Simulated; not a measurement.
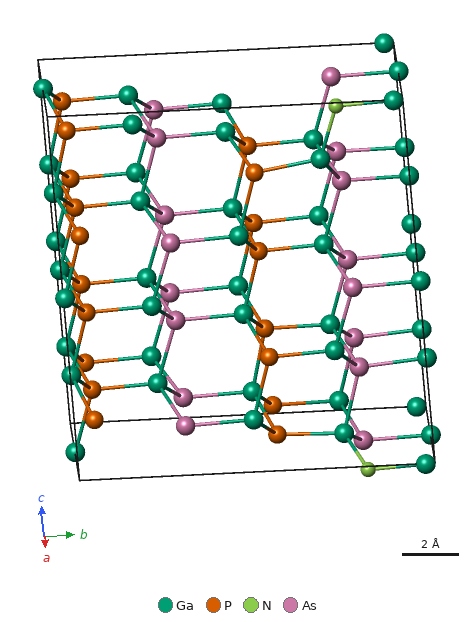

*The structure as given in the input (ball-and-stick view of the cell of the calculation, seen at an oblique angle). An atom can appear more than once, as a periodic image.*

## Ga32As15P16N: single-point calculation (part 1 of 3)

System: Ga32As15P16N (defect cell, 64 atoms in the cell).
Method: DFT PBE, scalar-relativistic, plane waves, PAW, spin-polarised.

The structure derives from a Materials Project entry.

**Input file**
```yaml
crystal:
  lattice:
    - [-7.860437, 1.0e-06, 1.0e-06]
    - [1.965109, 1.134556, -12.83453]
    - [1.0e-06, -13.614677, 0.0]
  atoms:
    - { symbol: Ga, position: [0.6260629982, 0.4997913593, 0.8761347384] }
    - { symbol: Ga, position: [0.1248037692, 0.5027754215, 0.8757452967] }
    - { symbol: Ga, position: [0.3758959478, 0.5036225152, 0.6264394431] }
    - { symbol: Ga, position: [0.2512235941, 0.0022047179, 0.7508653643] }
    - { symbol: Ga, position: [0.8772177621, 0.5086470711, 0.6290287396] }
    - { symbol: Ga, position: [0.7493232043, 0.0022283316, 0.7508278911] }
    - { symbol: Ga, position: [0.1254859827, 0.5032821303, 0.3739100466] }
    - { symbol: Ga, position: [0.0009282537, 0.0049056519, 0.5007942806] }
    - { symbol: Ga, position: [0.6269728555, 0.505235803, 0.37516506] }
    - { symbol: Ga, position: [0.5007965484, 0.0033737771, 0.5001229197] }
    - { symbol: Ga, position: [0.8765629172, 0.504289474, 0.1239147689] }
    - { symbol: Ga, position: [0.7518325354, 0.0063989409, 0.2502910053] }
    - { symbol: Ga, position: [0.3781939717, 0.513866522, 0.1225594836] }
    - { symbol: Ga, position: [0.2504487804, 0.0046345318, 0.2502180308] }
    - { symbol: Ga, position: [0.5000894891, 0.0013042577, -0.0008598043] }
    - { symbol: Ga, position: [-0.0063978709, -0.0260495591, -0.0021142706], spin: 0.2 }
    - { symbol: Ga, position: [0.8136236944, 0.2390716287, 0.9382531861] }
    - { symbol: Ga, position: [0.3057777026, 0.2403649932, 0.9387305837] }
    - { symbol: Ga, position: [0.5612814871, 0.2451691521, 0.6877178619] }
    - { symbol: Ga, position: [0.4364390059, 0.7463073438, 0.8136968737] }
    - { symbol: Ga, position: [0.0606686106, 0.2454570955, 0.6874624527] }
    - { symbol: Ga, position: [0.9379310826, 0.7553244885, 0.8384204432], spin: 0.2 }
    - { symbol: Ga, position: [0.3111629307, 0.246385793, 0.437116966] }
    - { symbol: Ga, position: [0.1839933891, 0.7456671118, 0.5645513001] }
    - { symbol: Ga, position: [0.8118213543, 0.2483636803, 0.4382679599] }
    - { symbol: Ga, position: [0.6881005726, 0.7463645097, 0.5651139636] }
    - { symbol: Ga, position: [0.0623920148, 0.2433687203, 0.1826802561] }
    - { symbol: Ga, position: [0.9363048811, 0.747692573, 0.3122079113] }
    - { symbol: Ga, position: [0.5595675508, 0.2481209317, 0.1864426825] }
    - { symbol: Ga, position: [0.4366651762, 0.7473679373, 0.3053263641] }
    - { symbol: Ga, position: [0.722997933, 0.7561706668, 0.0506928778], spin: 0.2 }
    - { symbol: Ga, position: [0.1543136295, 0.7563784938, 0.0506724785], spin: 0.2 }
    - { symbol: P, position: [0.7692080543, 0.0534324593, 0.9232205955] }
    - { symbol: P, position: [0.2576417851, 0.0541519366, 0.9233797578] }
    - { symbol: P, position: [0.5152819421, 0.0612804056, 0.6715493688] }
    - { symbol: P, position: [0.3913279032, 0.5610050059, 0.7977801248] }
    - { symbol: P, position: [0.015114865, 0.0615937146, 0.672374403] }
    - { symbol: P, position: [0.8912667759, 0.5680186574, 0.8026653948] }
    - { symbol: P, position: [0.2658514807, 0.0625605189, 0.4216095687] }
    - { symbol: P, position: [0.1408464858, 0.5618106929, 0.5464907032] }
    - { symbol: P, position: [0.7657969012, 0.0640255253, 0.4221698097] }
    - { symbol: P, position: [0.6406376639, 0.5628683307, 0.5474066418] }
    - { symbol: P, position: [0.0149653969, 0.0566500997, 0.1663607414] }
    - { symbol: P, position: [0.8911103427, 0.5633657948, 0.2957917305] }
    - { symbol: P, position: [0.5148553777, 0.0638777296, 0.1706927991] }
    - { symbol: P, position: [0.3913699781, 0.5639356543, 0.2955031525] }
    - { symbol: P, position: [0.6491854087, 0.5696244586, 0.0443100622] }
    - { symbol: P, position: [0.1362710082, 0.5702959615, 0.0443158503] }
    - { symbol: "N", position: [0.9527683714, 0.8117193605, 0.9841272305], spin: 0.2 }
    - { symbol: As, position: [0.4526324552, 0.8113740894, 0.9859156123] }
    - { symbol: As, position: [0.7084456808, 0.8117773219, 0.7403236515] }
    - { symbol: As, position: [0.5768969089, 0.3062916653, 0.8612583516] }
    - { symbol: As, position: [0.1963808404, 0.8110978496, 0.7400632415] }
    - { symbol: As, position: [0.0773805796, 0.3110674382, 0.859820661] }
    - { symbol: As, position: [0.4526891801, 0.8121755317, 0.4828132216] }
    - { symbol: As, position: [0.3279711941, 0.3124853051, 0.6094501593] }
    - { symbol: As, position: [0.9530006121, 0.8136093699, 0.4847727064] }
    - { symbol: As, position: [0.8287025566, 0.3160398792, 0.6112776112] }
    - { symbol: As, position: [0.1973525379, 0.8138973484, 0.2277147295] }
    - { symbol: As, position: [0.0778181269, 0.3109600909, 0.356295538] }
    - { symbol: As, position: [0.7092135942, 0.8149881927, 0.2276369649] }
    - { symbol: As, position: [0.5779394174, 0.3141525668, 0.3590119199] }
    - { symbol: As, position: [0.8280387657, 0.3127098238, 0.1084673556] }
    - { symbol: As, position: [0.3291995814, 0.3191086349, 0.1075427319] }
magnetization:
  spin_polarized: true
basis:
  ecutwfc: 420
  fft_grid_basis: typed
kpoints:
  mp_grid: { grid: [2, 1, 1] }
hamiltonian:
  xc: pbe
  pseudopotentials: { kind: paw }
scf:
  occupations: { method: gaussian, width: 0.05 }
output:
  forces: true
  stress: false
  eigenvalues: true
  bader: true
  write_density: true
  volumetric_format: npy
  populations: true
```

Run on 8 threads of Arm Neoverse V2, 24 GiB of memory available, shared host.

Launch command:
```bash
dft run input.yaml --threads 8 --pin off --max-ram 16384MiB --backend cpu --events-out ev --progress --plain --runs-dir out
```

**The program's output**
```
Engine: dft, aarch64-unknown-linux-gnu
Pseudopotentials: kind: paw
Pseudopotential: Ga, paw, valence charge 13, recommended cutoff 420 eV (normal), Ga.paw
Pseudopotential: P, paw, valence charge 5, recommended cutoff 420 eV (normal), P.paw
Pseudopotential: N, paw, valence charge 5, recommended cutoff 420 eV (normal), N.paw
Pseudopotential: As, paw, valence charge 15, recommended cutoff 420 eV (normal), As.paw
Functional definition: PBE
  parameter kappa = 0.804
  parameter beta = 0.06672455060314922
  exchange = pbe_x(kappa = kappa, mu = beta*pi^2/3)
  correlation = pbe_c(beta = beta)
Crystal: 64 atoms, lattice volume = 1373.517 Å³
Basis set: ecut = 420 eV, 26857 PW (Γ), exchange–correlation on 108×180×192 points (8 copies of the dense FFT grid, shifted against one another)
Bands: 437, of which v1, the nominal top of the filled ones, is band 363 counted from 1 (362 counted from 0)
Symmetry: 1 space group operations
Space group: P1 (ITA 1), of the structure as read, at distance tolerance 1.1e-4 Å
Magnetic group: BNS 1.1 (UNI 1), of the structure as read, at distance tolerance 1.1e-4 Å
k-points: 2
Non-local potential: Ga, projectors of the file, l = 0: 2, l = 1: 2, l = 2: 3, l = 3: 1
Non-local potential: P, projectors of the file, l = 0: 2, l = 1: 2, l = 2: 2
Non-local potential: N, projectors of the file, l = 0: 2, l = 1: 2, l = 2: 1
Non-local potential: As, projectors of the file, l = 0: 2, l = 1: 2, l = 2: 3, l = 3: 1
PAW form: soft (Blöchl's): semilocal exchange-correlation on the pseudo side does not see the compensation charge
PAW one-centre angular grid: Ga, 590 points (default); XC on 64 Gauss nodes
PAW one-centre angular grid: P, 110 points (default); XC on 64 Gauss nodes
PAW one-centre angular grid: N, 110 points (default); XC on 64 Gauss nodes
PAW one-centre angular grid: As, 590 points (default); XC on 64 Gauss nodes
Initial density: superposition of atomic densities (chi_scale 0.1, normalization cell, long waves kept (reshape's long-wave potential 0.43 eV rms))
Starting moments: Σ|m| = 1 μB on 5 of 64 sites
Initial wavefunctions: pseudopotential atomic-orbital guess
Functional: x = pbe(κ = 0.804, μ = 0.2195149727645171), c = pbe(β = 0.06672455060314922)
SCF iter   1: F=—  HF=-206404.035882 eV  |F-HF|=—  |Δ(HF+E_count)|=         —  Δρ=2.19e-2 (↑2.18e-2 ↓2.19e-2)  dr2=3.83e1  dr2_m=3.32e-1  M=0.000 μB ∫|m|=0.130 μB  β_m=0.30  ethr=3.10e-3  ⟨swp⟩=7.5  Hψ=7706  notcnv=0
preconditioner: auto → Resta (q_TF=auto, 2.453 Å⁻¹)  ε∞=4.1  [insulator: Δε(μ)=0.812 eV  Ē_g=13.596 eV  σ=0.050 eV  W_gap=1.00  n_scr=332 (ndim 8)  ℏωp=24.0 eV  f_vac=0.000  D(μ)=0.00/eV (n_scr^D=0)  ε∞_Penn≈4.1]
spin=Collinear: Resta preconditioning applied to the charge; magnetization (m = ρ↑ − ρ↓) channel mixes plain (no charge-response kernel on spin).
SCF iter   2: F=—  HF=-206398.504398 eV  |F-HF|=—  |Δ(HF+E_count)|=    5.53e0  Δρ=1.62e-2 (↑1.56e-2 ↓1.62e-2)  dr2=1.60e1  dr2_m=1.68e-1  M=0.000 μB ∫|m|=0.100 μB  β_m=0.30  ethr=3.10e-3  ⟨swp⟩=2.8  Hψ=2045  notcnv=0  defer=266
SCF iter   3: F=—  HF=-206395.330385 eV  |F-HF|=—  |Δ(HF+E_count)|=    3.17e0  Δρ=6.43e-3 (↑5.79e-3 ↓6.43e-3)  dr2=1.73e0  dr2_m=8.47e-2  M=0.000 μB ∫|m|=0.078 μB  β_m=0.30  ethr=2.20e-3  ⟨swp⟩=4.5  Hψ=3058  notcnv=0  defer=278
SCF iter   4: F=—  HF=-206395.215566 eV  |F-HF|=—  |Δ(HF+E_count)|=   1.15e-1  Δρ=3.14e-3 (↑3.14e-3 ↓2.86e-3)  dr2=3.58e-1  dr2_m=4.26e-2  M=0.000 μB ∫|m|=0.060 μB  β_m=0.30  ethr=2.38e-4  ⟨swp⟩=2.0  Hψ=2910  notcnv=0  defer=278
SCF iter   5: F=—  HF=-206395.252170 eV  |F-HF|=—  |Δ(HF+E_count)|=   3.66e-2  Δρ=1.71e-3 (↑1.71e-3 ↓1.54e-3)  dr2=6.46e-2  dr2_m=2.15e-2  M=0.000 μB ∫|m|=0.048 μB  β_m=0.30  ethr=4.93e-5  ⟨swp⟩=2.0  Hψ=1872  notcnv=0  defer=278
SCF iter   6: F=—  HF=-206395.283276 eV  |F-HF|=—  |Δ(HF+E_count)|=   3.11e-2  Δρ=1.08e-3 (↑1.05e-3 ↓1.08e-3)  dr2=1.56e-2  dr2_m=1.09e-2  M=0.000 μB ∫|m|=0.038 μB  β_m=0.30  ethr=8.90e-6  ⟨swp⟩=2.0  Hψ=2618  notcnv=0  defer=278
SCF iter   7: F=—  HF=-206395.295508 eV  |F-HF|=—  |Δ(HF+E_count)|=   1.22e-2  Δρ=7.40e-4 (↑6.75e-4 ↓7.40e-4)  dr2=3.39e-3  dr2_m=5.53e-3  M=0.000 μB ∫|m|=0.030 μB  β_m=0.30  ethr=2.15e-6  ⟨swp⟩=2.0  Hψ=2300  notcnv=0  defer=278
Mixer restart at iter 7: flushing history
spin-set hold released at iteration 7 (site moments contracting): the magnetisation degrees of freedom join the quasi-Newton model from the next iteration; the mixer history was flushed
SCF iter   8: F=—  HF=-206395.296879 eV  |F-HF|=—  |Δ(HF+E_count)|=   1.37e-3  Δρ=5.18e-4 (↑5.02e-4 ↓5.18e-4)  dr2=1.80e-3  dr2_m=2.83e-3  M=0.000 μB ∫|m|=0.024 μB  β_m=0.65  ethr=4.67e-7  ⟨swp⟩=2.0  Hψ=2180  notcnv=0  defer=278
SCF iter   9: F=—  HF=-206395.300000 eV  |F-HF|=—  |Δ(HF+E_count)|=   3.12e-3  Δρ=7.42e-5 (↑5.73e-5 ↓7.42e-5)  dr2=4.09e-4  dr2_m=2.17e-5  M=0.000 μB ∫|m|=0.007 μB  β_m=0.60  ethr=2.48e-7  ⟨swp⟩=2.0  Hψ=2622  notcnv=0  defer=278
SCF iter  10: F=—  HF=-206395.300137 eV  |F-HF|=—  |Δ(HF+E_count)|=   1.37e-4  Δρ=4.10e-5 (↑4.10e-5 ↓3.86e-5)  dr2=6.96e-5  dr2_m=7.59e-6  M=-0.000 μB ∫|m|=0.004 μB  β_m=0.80  ethr=5.63e-8  ⟨swp⟩=2.0  Hψ=2622  notcnv=0  defer=278
SCF iter  11: F=—  HF=-206395.300450 eV  |F-HF|=—  |Δ(HF+E_count)|=   3.13e-4  Δρ=1.84e-5 (↑1.38e-5 ↓1.84e-5)  dr2=2.28e-5  dr2_m=2.46e-7  M=-0.000 μB ∫|m|=0.001 μB  β_m=0.75  ethr=9.58e-9  ⟨swp⟩=2.2  Hψ=2948  notcnv=0  defer=278
SCF iter  12: F=—  HF=-206395.300456 eV  |F-HF|=—  |Δ(HF+E_count)|=   6.04e-6  Δρ=6.66e-6 (↑6.66e-6 ↓6.60e-6)  dr2=3.33e-6  dr2_m=7.22e-9  M=-0.000 μB ∫|m|=0.000 μB  β_m=0.72  ethr=3.14e-9  ⟨swp⟩=2.8  Hψ=2671  notcnv=0  defer=278
SCF iter  13: F=—  HF=-206395.300457 eV  |F-HF|=—  |Δ(HF+E_count)|=   8.02e-7  Δρ=3.13e-6 (↑3.13e-6 ↓2.14e-6)  dr2=5.09e-7  dr2_m=4.41e-9  M=-0.000 μB ∫|m|=0.000 μB  β_m=0.63  ethr=4.59e-10  ⟨swp⟩=3.0  Hψ=2863  notcnv=0  defer=278
SCF iter  14: F=—  HF=-206395.300457 eV  |F-HF|=—  |Δ(HF+E_count)|=   5.54e-8  Δρ=1.07e-6 (↑9.41e-7 ↓1.07e-6)  dr2=3.65e-8  dr2_m=5.13e-9  M=-0.000 μB ∫|m|=0.000 μB  β_m=0.76  ethr=1.38e-11  ⟨swp⟩=12.8  Hψ=11390  notcnv=0
SCF iter  15: F=—  HF=-206395.300457 eV  |F-HF|=—  |Δ(HF+E_count)|=   2.73e-8  Δρ=3.48e-7 (↑3.48e-7 ↓2.96e-7)  dr2=4.03e-9  dr2_m=8.33e-10  M=-0.000 μB ∫|m|=0.000 μB  β_m=0.76  ethr=5.03e-12  ⟨swp⟩=3.0  Hψ=4668  notcnv=0
SCF iter  16: F=-206395.300457 eV  HF=-206395.300457 eV  |F-HF|=5.24e-10  |Δ(HF+E_count)|=   2.74e-9  Δρ=1.69e-7 (↑1.24e-7 ↓1.69e-7)  dr2=8.17e-10  dr2_m=1.62e-10  M=0.000 μB ∫|m|=0.000 μB  ethr=1.00e-12  ⟨swp⟩=3.0  Hψ=4096  notcnv=0
SCF 1 converged in 16 iterations: F = -206395.300457 eV  dr2 = 8.17e-10
  greatest PAW one-centre occupation: 0.999 electrons in one spin orbital (limit 2), on the As atom at site 63 (counted from 0), in its partial waves of l = 2
```

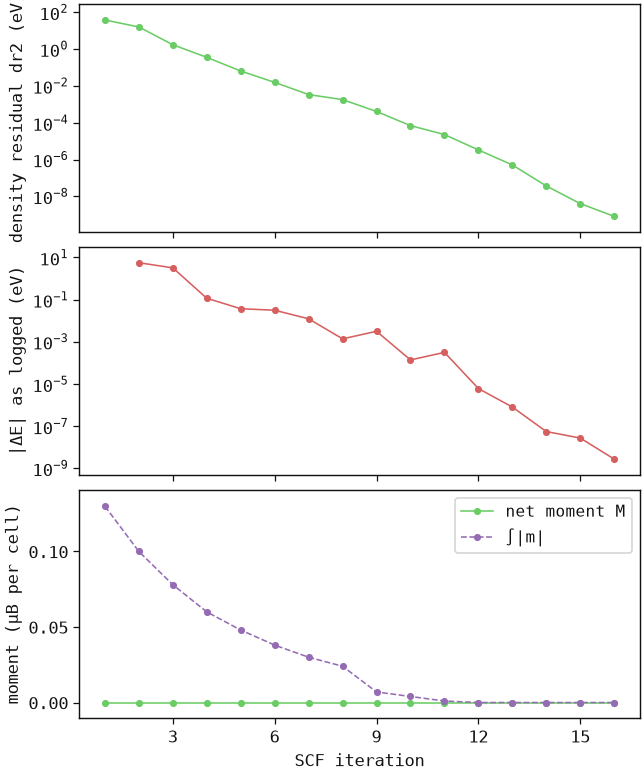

*Convergence of the self-consistent field: density residual dr2, size of the energy change and magnetic moment against the SCF iteration.*

The residual falls at every step. The net moment stays at 0.0 μB per cell, and ∫|m| falls to zero.

```
WARN: the starting moments were not kept: the SCF closed with an absolute magnetisation of 2.1e-5 μB, where they sum to 1 μB in size (5 sites). That is at most 0.1 of that sum. Measured as dr2_m measures the in/out step, that magnetisation stands 6.4e-11 eV from none, at or under the dr2_threshold of 1.0e-7 eV: it is no larger than a step whose dr2_m would equal this threshold. The system may hold no moment; this SCF shows only that its start led to no more than that. To try another start: raise the starting moments (crystal.atoms[].spin, magnetization.per_species, magnetization.initial_magnetization, or on a non-collinear deck that types none of these the spinor_matrix: blocks that start its atoms; where the total moment is fixed, keep their sum and leave initial_magnetization as it is; typed ones take the place of any that the run laid by itself, positive ones on a crystal's lanthanoids without a Hubbard term where scf.initial_density.shell_occupations: [] is typed) or, if the notice of its spin-set hold's release reads "site moments contracting" or "site moments show no strong build", lengthen the hold (scf.mixing.spin_hold: { on: { confirm: 4 } }). Each may lead to a state that holds a moment. A second SCF, from the converged charge density, with the starting moments and any scf.initial_density.shell_occupations laid on it anew, would have followed, and was not run: the deck does not ask for one (magnetization.retry_lost_moments is false, the default). To let it run, set magnetization.retry_lost_moments: true and run the deck again, where that key's refused combinations let it; where memory then withholds it, that run's warning says so.
SCF converged after 16 iterations
Magnetization: 0.0000 μB (363.0000 up, 363.0000 down)
Absolute magnetization: 0.0000 μB (∫|ρ↑−ρ↓|, with the PAW one-centre terms)
Spin contamination: 0.0000 ħ² per cell (⟨S²⟩ above its minimum at these occupations)
```

Cost: the run behind this (64 atoms in its input) needed 3 min on 8 threads of Arm Neoverse V2. The machine was shared with other jobs. The program was a development build.
